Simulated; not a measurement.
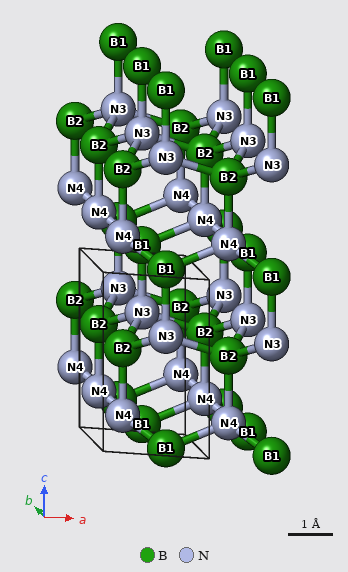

A crystal of BN (set up in P6_3mc) (coarse preliminary run), before the relaxation. Style: ball-and-stick. Shown: the cell of the calculation, repeated 2 × 3 × 2 with one cell outlined, slightly off an axis.

Case: input drawn at random.

All numbers below come from an electronic-structure code, DFT LDA, scalar-relativistic, plane waves, PAW.

The input:
```yaml
crystal:
  lattice:
    - [2.5539396017, 0.0, 0.0]
    - [-1.2769698009, 2.2117765748, 0.0]
    - [0.0, 0.0, 4.226855]
  atoms:
    - { symbol: B, position: [0.6666666667, 0.3333333333, 0.999724] }
    - { symbol: B, position: [0.3333333333, 0.6666666667, 0.499724] }
    - { symbol: "N", position: [0.6666666667, 0.3333333333, 0.625276] }
    - { symbol: "N", position: [0.3333333333, 0.6666666667, 0.125276] }
basis:
  ecutwfc: 420
  xc_grid: 1
kpoints:
  mp_grid: { grid: [3, 3, 1] }
hamiltonian:
  xc: lda
scf:
  occupations: { method: gaussian, width: 0.0025 }
output:
  forces: true
  stress: true
  eigenvalues: true
relax:
  adjacent_minimum: "off"
  f_tol: 0.01
  max_steps: 10
  cell: { p_target: -3 }
```

Run as
```bash
dft run input.yaml --threads 1 --pin off --max-ram 1331MiB --backend cpu --events-out ev --progress --plain --runs-dir out
```

Question: What does the optimiser find from here?

Answer: Over 6 accepted moves (8 points after the start) the energy falls by 56.3 meV per atom. With the target pressure of -3 GPa, the enthalpy E + pV changes by −53.9 meV per atom. The largest force component goes from 1.4 to under 0.0001 eV/Å. The pressure goes from −9.25 to −3.00 GPa. At 2 points the geometry stayed and the basis and grid were re-selected for the new cell (energy shift of 0.2 meV per atom at most each time). The largest moves relative to the cell, 0.043 Å, are those of B1, B2, N3 and N4. N4 goes along −c. Largest moves by element: N 0.043 Å, B 0.043 Å. The drawn cell changes as follows: a = b 2.554 → 2.579 Å (+1.0 %), c 4.227 → 4.055 Å (−4.1 %); the volume changes by −2.2 %. Near-neighbour distances that change, for instance: B1–N3 1.583 → 1.604 Å, B1–N4 1.567 → 1.548 Å. Among the angles between lasting bonds that change: N3–B1–N4 109.8° → 105.9°, B1–N3–B2 109.8° → 105.9°, N4–B1–N4 109.1° → 112.8°. The space group stays P6_3mc (No. 186). The run took roughly 6 core-seconds on a shared host.

Step by step:

```json
{"step": "0", "E − E(0), meV/atom": "0.00", "largest force component, eV/Å": "1.3644", "pressure, GPa": "-9.25", "volume, Å³/atom": "5.969", "note": ""}
{"step": "1", "E − E(0), meV/atom": "-44.95", "largest force component, eV/Å": "0.7453", "pressure, GPa": "-7.08", "volume, Å³/atom": "5.913", "note": ""}
{"step": "2", "E − E(0), meV/atom": "-50.86", "largest force component, eV/Å": "0.5652", "pressure, GPa": "-5.57", "volume, Å³/atom": "5.887", "note": ""}
{"step": "3", "E − E(0), meV/atom": "-56.28", "largest force component, eV/Å": "0.1524", "pressure, GPa": "-2.36", "volume, Å³/atom": "5.834", "note": ""}
{"step": "4", "E − E(0), meV/atom": "-56.43", "largest force component, eV/Å": "0.0097", "pressure, GPa": "-3.09", "volume, Å³/atom": "5.842", "note": ""}
{"step": "5", "E − E(0), meV/atom": "-56.46", "largest force component, eV/Å": "0.0003", "pressure, GPa": "-3.00", "volume, Å³/atom": "5.841", "note": ""}
{"step": "6", "E − E(0), meV/atom": "-56.26", "largest force component, eV/Å": "0.0037", "pressure, GPa": "-3.15", "volume, Å³/atom": "5.841", "note": "same geometry, new basis"}
{"step": "7", "E − E(0), meV/atom": "-56.32", "largest force component, eV/Å": "0.0001", "pressure, GPa": "-3.00", "volume, Å³/atom": "5.838", "note": ""}
{"step": "8", "E − E(0), meV/atom": "-56.32", "largest force component, eV/Å": "0.0000", "pressure, GPa": "-3.00", "volume, Å³/atom": "5.838", "note": "same geometry, new basis"}
```

After the run, drawn alike:

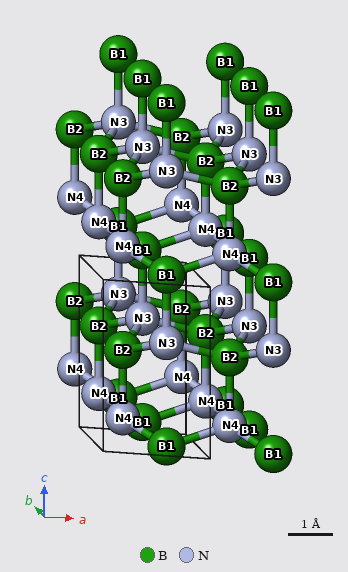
